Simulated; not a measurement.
Consider Mg16S15Cl (cell charge +1, with a compensating background) (cell with a defect).

```cif
data_structure
_symmetry_space_group_name_H-M 'P 1'
_symmetry_Int_Tables_number 1
_cell_length_a 9.0582
_cell_length_b 9.0582
_cell_length_c 9.0582
_cell_angle_alpha 109.471
_cell_angle_beta 109.471
_cell_angle_gamma 109.471
_cell_volume 572.14
loop_
_atom_site_label
_atom_site_type_symbol
_atom_site_fract_x
_atom_site_fract_y
_atom_site_fract_z
_atom_site_occupancy
Mg1 Mg 0.25000 0.23919 0.48919 1
Mg2 Mg 0.25000 0.50000 0.25000 1
Mg3 Mg 0.25000 0.76081 0.01081 1
Mg4 Mg 0.98919 0.23919 0.75000 1
Mg5 Mg 0.25000 0.00000 0.75000 1
Mg6 Mg 0.98919 0.50000 0.48919 1
Mg7 Mg 0.00000 0.75000 0.25000 1
Mg8 Mg 0.75000 0.25000 0.00000 1
Mg9 Mg 0.00000 0.00000 0.00000 1
Mg10 Mg 0.75000 0.50000 0.75000 1
Mg11 Mg 0.75000 0.75000 0.50000 1
Mg12 Mg 0.50000 0.25000 0.25000 1
Mg13 Mg 0.75000 0.00000 0.25000 1
Mg14 Mg 0.51081 0.50000 0.01081 1
Mg15 Mg 0.51081 0.76081 0.75000 1
Mg16 Mg 0.50000 0.00000 0.50000 1
Cl1 Cl 0.25000 0.50000 0.75000 1
S1 S 0.25000 0.74814 0.50186 1
S2 S 0.25000 0.00000 0.25000 1
S3 S 0.00186 0.50000 0.99814 1
S4 S 0.25000 0.25186 0.99814 1
S5 S 0.00186 0.74814 0.75000 1
S6 S 0.00186 0.00373 0.50186 1
S7 S 0.75000 0.50000 0.25000 1
S8 S 0.00186 0.25186 0.25373 1
S9 S 0.74627 0.74814 0.99814 1
S10 S 0.75000 0.00000 0.75000 1
S11 S 0.49814 0.50000 0.50186 1
S12 S 0.75373 0.25186 0.50186 1
S13 S 0.49814 0.74814 0.24627 1
S14 S 0.49814 0.99627 0.99814 1
S15 S 0.49814 0.25186 0.75000 1
```

These are results of DFT PBE, scalar-relativistic, plane waves, PAW, not measurements.

What can the converged valence pseudo-density and electron localisation function tell about the bonding?

Answer. Mg–S (2.50 Å): ρ at the midpoint is about 0.32 e/Å³; the ELF peaks at about 0.90 in the valence shell of S, 0.9 Å from its nucleus, and falls to about 0.05 next to Mg: an ionic contact with no shared pair.
Mg–Cl (2.73 Å): ρ at the midpoint is about 0.18 e/Å³, with its minimum of 0.1 e/Å³ about 1.1 Å from Mg; the ELF peaks at about 0.85 in the valence shell of Cl, 0.8 Å from its nucleus, and falls to about 0 next to Mg (a largely ionic contact).
Mg–S (2.62 Å): ρ is about 0.26 e/Å³ halfway; the ELF peaks at about 0.90 in the valence shell of S, 0.9 Å from its nucleus, and falls to about 0.05 next to Mg (a closed-shell, largely ionic contact).

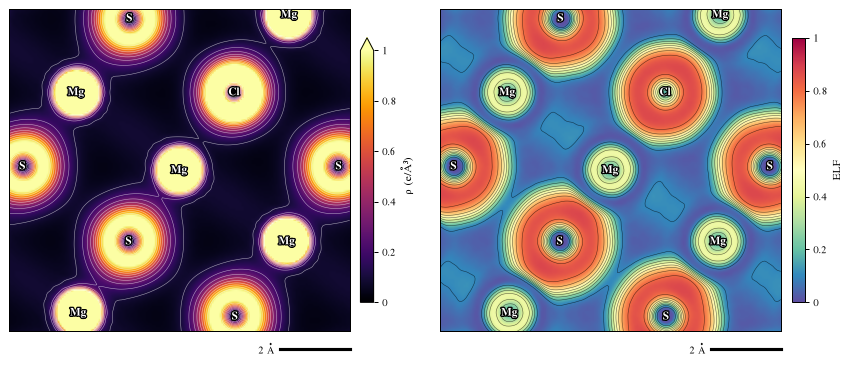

Computed valence pseudo-density and electron localisation function on the (100) plane of the calculation cell, in this order. 

In a PAW calculation such maps are meaningful between the atoms, not at the nuclei.

Timing: the PBE relaxation behind this (32 atoms in its input) took 8.7 s (wall time) on 4 threads of Intel Xeon Platinum 8488C (Sapphire Rapids), with a peak memory of 1.3 GiB. The command was `dft run input.yaml --threads 4 --pin off --max-ram 6144MiB --backend cpu --events-out ev --progress --plain --runs-dir out`. The host was shared, so the time is rough. The program was a development build.
